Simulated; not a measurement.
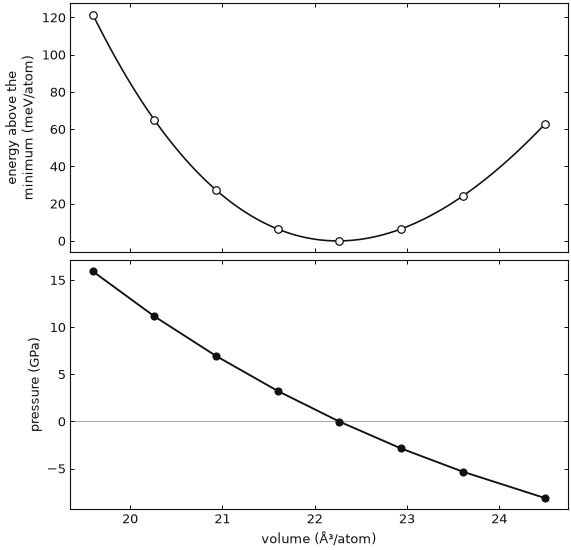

The picture above shows the energy above the minimum and pressure against volume for Hf, space group Im-3m (No. 229).

Cell as given: a = 3.070 Å, b = 3.070 Å, c = 3.070 Å, α = 109.47°, β = 109.47°, γ = 109.47°; 1 atom.

Method: third-order Birch-Murnaghan fit to density functional energies at scaled volumes of the given relaxed cell, shape and atoms relaxed at each volume (as far as symmetry leaves them free); energies count from the fitted minimum; plane waves with PAW datasets, Γ-centred k mesh. Level: PBE, no spin polarisation.

```tsv
setting	value
wave cutoff	420 eV
k mesh	16×16×16
occupations	Gaussian
smearing width	0.1 eV
```

**How stiff is the solid, and where is its volume at rest?**

A third-order Birch–Murnaghan fit gives V0 = 22.25 Å³/atom, B0 = 102 GPa and B′ = 3.4.

**How does the pressure vary with volume?**

It falls from 15.93 GPa at volume 19.596 Å³/atom to −8.12 GPa at 24.495 Å³/atom, and changes sign near 22.27 Å³/atom.

**Is there a gap?**

No, the levels on the k mesh show a metal at every point.

Wall-clock times, where recorded: PBE single point (7 runs), 0.95 to 1 s each on one thread of AMD EPYC 9R45 (Zen 5); PBE cell relaxation, 21 s on one thread of Arm Neoverse V1. This isn't a like-for-like benchmark. The hosts were shared with other jobs. The program was a development build.
